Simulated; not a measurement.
TiAl₃

The calculation's input:

```
crystal:
  lattice:
    - [-1.9834726407, 1.9834726407, 4.4562557342]
    - [1.9834726407, -1.9834726407, 4.4562557342]
    - [1.9834726407, 1.9834726407, -4.4562557342]
  atoms:
    - { symbol: Ti, position: [0.0, 0.0, 0.0] }
    - { symbol: Al, position: [0.5, 0.5, 0.0] }
    - { symbol: Al, position: [0.75, 0.25, 0.5] }
    - { symbol: Al, position: [0.25, 0.75, 0.5] }
basis:
  ecutwfc: 420
kpoints:
  mp_grid: { grid: [16, 16, 16] }
hamiltonian:
  xc: pbe
scf:
  occupations: { method: gaussian, width: 0.1 }
output:
  forces: true
  stress: true
  eigenvalues: true
  write_density: true
  write_potential: true
  elf: true
  volumetric_format: npy
relax:
  adjacent_minimum: "off"
  f_tol: 0.01
  max_steps: 30
  cell: { stress_tol: 0.1, fix: [volume] }
```

Launched as:

```sh
dft run input.yaml --threads 1 --pin off --max-ram 2560MiB --backend cpu --events-out ev --progress --plain --runs-dir out
```

Below, planes, directions and counts refer to the conventional cell (a = 3.96 Å, b = 3.96 Å, c = 8.93 Å, α = 90.00°, β = 90.00°, γ = 90.00°).

The fields are those of the relaxed geometry.

Space group I4/mmm; a structure from a database of computed crystals, not necessarily the ambient phase; changed on purpose from its base cell (volume × 1.10, shape and atoms relaxed); computed pressure about −8 GPa in this cell; computed without spin polarisation.

Level of theory: DFT PBE, scalar-relativistic, plane waves, PAW.

> What can the converged valence pseudo-density and electron localisation function tell about the bonding?

Ti–Al (2.80 Å): ρ is about 0.2 e/Å³ halfway; the ELF is about 0.40 at the midpoint.

> Does the calculation give a band gap?

It has no gap at the Fermi level in this calculation.

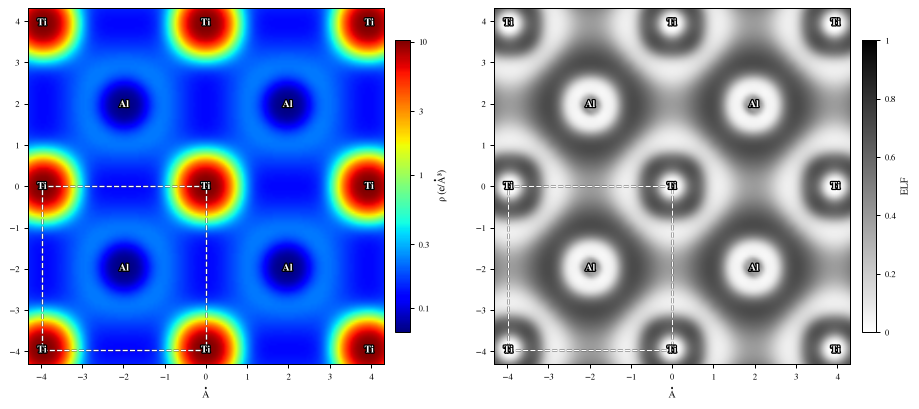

Computed valence pseudo-density and electron localisation function on the (001) plane of the conventional cell, in this order. 

Core electrons are frozen (PAW), and the valence fields are smoothed inside the atomic spheres.

Run time: a run of the PBE fixed-volume relaxation behind this (4 atoms in its input) took 74 s (wall time) on one thread of Arm Neoverse V2. The host was shared, and the program was a development build.
